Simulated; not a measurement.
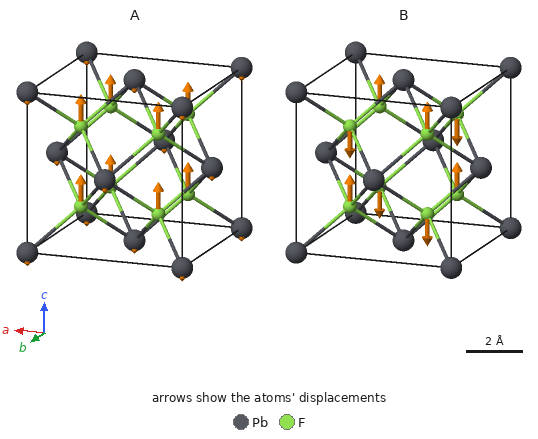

Modes of crystalline PbF$_{2}$, space group Fm-3m (No. 225), at the zone centre (one member of each degenerate set). The orange arrows are the displacements of the atoms (eigenvector over the root of the mass), of arbitrary overall length and sign. A ball-and-stick model of the conventional cell (4 times the calculation's cell), seen from a free direction. Lengths and directions refer to the drawn axes.

Computed with DFT PBE+D3(BJ), scalar-relativistic, plane waves, PAW.

Frequencies are those without the non-analytic (LO–TO) term.

Q: Give the symmetry species and the selection rules of each.

A: A is T₁u, infrared-active by symmetry (106 cm⁻¹). B is T₂g, Raman-active by symmetry (244 cm⁻¹). The crystal has a centre of inversion, so no mode is both.

Cost: the PBE+D3(BJ) phonon run behind this took 88 s on one thread of Arm Neoverse N1, with a peak memory of 0.66 GiB. The host was shared, and the program was a development build.
